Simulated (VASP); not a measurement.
# A series of single points on TiBr$_{2}$

System: TiBr$_{2}$ (P-3m1, 3 atoms in the cell).
Method: Kohn-Sham DFT of a periodic cell, PBE, VASP PAW PBE potentials, recommended, no spin polarisation (VASP 6.6.1).

The 7 runs differ only in the geometry, by an even scaling of the cell at fixed fractional positions. The structure derives from an entry of the Crystallography Open Database.

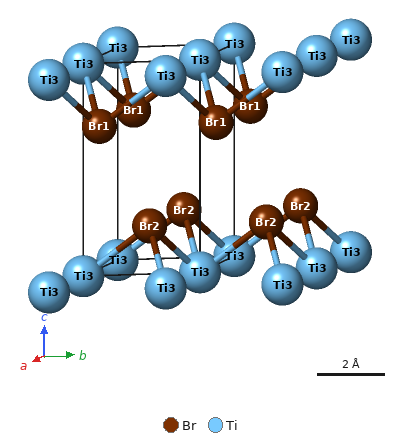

Figure 1. The structure of run 4 (ball-and-stick view of the cell of the calculation, repeated 2 × 2 × 1, seen slightly off an axis; atoms are numbered from 1 in the order of the input).

**INCAR of run 4**
```
SYSTEM = TiBr2
  PREC = Accurate
  ENCUT = 520
  EDIFF = 1E-7
  ISMEAR = -1
  SIGMA = 0.05
  LREAL = .False.
  LASPH = .True.
  NELM = 60
  ALGO = Normal
  ISIF = 2
  LWAVE = .False.
  LCHARG = .False.
  GGA = PE
  NBANDS = 20
```

**KPOINTS of run 4**
```
regular mesh
0
Gamma
  8 8 4
  0 0 0
```

**POSCAR of run 4**
```
TiBr2
1.0
    3.6290000000      0.0000000000      0.0000000000
   -1.8145000000      3.1428061903      0.0000000000
    0.0000000000      0.0000000000      6.4920000000
Br Ti
2 1
Direct
    0.6666666667      0.3333333333      0.7500000000
    0.3333333333      0.6666666667      0.2500000000
    0.0000000000      0.0000000000      0.0000000000
```

Command:
```bash
cat potpaw_PBE.64/Br/POTCAR potpaw_PBE.64/Ti_sv/POTCAR > POTCAR
mpirun -np 1 vasp_std > vasp.out
```

Run 5 has the same physical settings and fractional positions; its lattice vectors (Å) are:
```
   3.653034    0.000000    0.000000
  -1.826517    3.163620    0.000000
   0.000000    0.000000    6.534995
```

**Results, with one run withheld**

```tsv
run	volume per atom (Å³)	free energy per atom, from the lowest run given (meV)	pressure (GPa)
1	23.200	8.95	2.77
2	23.694	2.50	1.41
3	24.187	0.00	0.20
4	24.681	1.03	−0.88
5	25.175	?	?
6	25.668	12.19	−2.70
7	26.162	21.66	−3.47
```

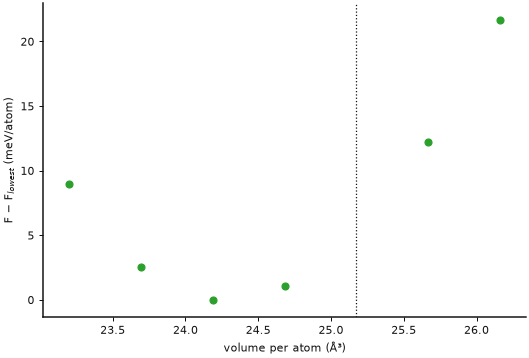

Figure 2. Free energy per atom of the runs given; the dotted line marks run 5.

What should run 5 give?

A cubic polynomial in V^(−2/3) (the Birch–Murnaghan form), fitted to the 6 runs given, misses them by at most 0.01 meV per atom. With x = V^(−2/3) − 0.11835 Å⁻², it reads F = 0.48112 − 1193.1 x + 6.5459e+05 x² + 1.8885e+06 x³ (meV per atom). At run 5 it gives 5.22 meV per atom, and the run itself gives 5.21. The slope of the fit gives a pressure −dF/dV of −1.83 GPa there, and the run prints −1.85 GPa. The fit has its minimum at 24.281 Å³ per atom, where V d²F/dV² gives 55 GPa. Cell shape and fractional positions are held, so this is the stiffness under even scaling; the relaxed bulk modulus wasn't computed and can be far lower in a crystal of layers, chains or molecules like this one.

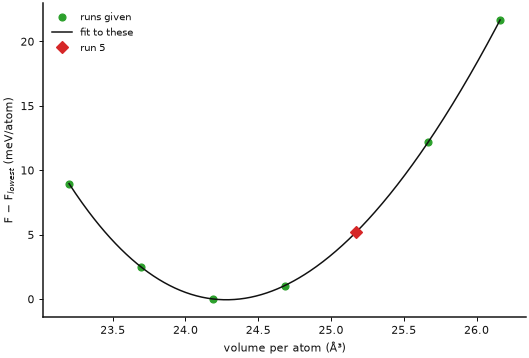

Figure 3. The fit and the withheld run.

**OSZICAR and lines of OUTCAR (run 5)**
```
N       E                     dE             d eps       ncg     rms          rms(c)
DAV:   1     0.243391653271E+03    0.24339E+03   -0.12307E+04  1400   0.126E+03
DAV:   2     0.737759323129E+01   -0.23601E+03   -0.22738E+03  1600   0.331E+02
DAV:   3    -0.143092753207E+02   -0.21687E+02   -0.21302E+02  1852   0.100E+02
DAV:   4    -0.152170190088E+02   -0.90774E+00   -0.90018E+00  1916   0.194E+01
DAV:   5    -0.152454934993E+02   -0.28474E-01   -0.28442E-01  1828   0.308E+00    0.886E+00
DAV:   6    -0.142661718951E+02    0.97932E+00   -0.70361E+00  1576   0.215E+01    0.369E+00
DAV:   7    -0.141737472136E+02    0.92425E-01   -0.74280E-01  1628   0.753E+00    0.210E+00
DAV:   8    -0.141627389973E+02    0.11008E-01   -0.94062E-02  1664   0.208E+00    0.398E-01
DAV:   9    -0.141634133908E+02   -0.67439E-03   -0.63144E-03  1632   0.663E-01    0.265E-01
DAV:  10    -0.141637117294E+02   -0.29834E-03   -0.82622E-04  1892   0.224E-01    0.897E-02
DAV:  11    -0.141636887509E+02    0.22978E-04   -0.17585E-04  1612   0.903E-02    0.235E-02
DAV:  12    -0.141637127215E+02   -0.23971E-04   -0.45493E-05  1600   0.469E-02    0.209E-02
DAV:  13    -0.141637133999E+02   -0.67843E-06   -0.32440E-06  1888   0.105E-02    0.113E-02
DAV:  14    -0.141637140009E+02   -0.60100E-06   -0.92907E-07  1588   0.540E-03    0.138E-03
DAV:  15    -0.141637141171E+02   -0.11621E-06   -0.80227E-08  1112   0.180E-03    0.149E-03
DAV:  16    -0.141637140804E+02    0.36682E-07   -0.13857E-08   976   0.987E-04
   1 F= -.14163714E+02 E0= -.14148423E+02  d E =-.305819E-01
[... from OUTCAR:]
  free energy    TOTEN  =       -14.16371408 eV
  energy without entropy =      -14.13313213  energy(sigma->0) =      -14.14842311
 E-fermi :   4.9927     XC(G=0):  -9.2035     alpha+bet : -9.2716
  free  energy   TOTEN  =       -14.1637140804 eV
  energy  without entropy=      -14.1331321305  energy(sigma->0) =      -14.14842311
```

Wall times with 3 atoms in the input: PBE equation of state (6 runs), 44 to 62 s each; PBE single point, 48 s. They ran on one MPI rank of Intel Xeon Platinum 8488C (Sapphire Rapids). This isn't a like-for-like benchmark. The hosts were shared, so the times are rough.
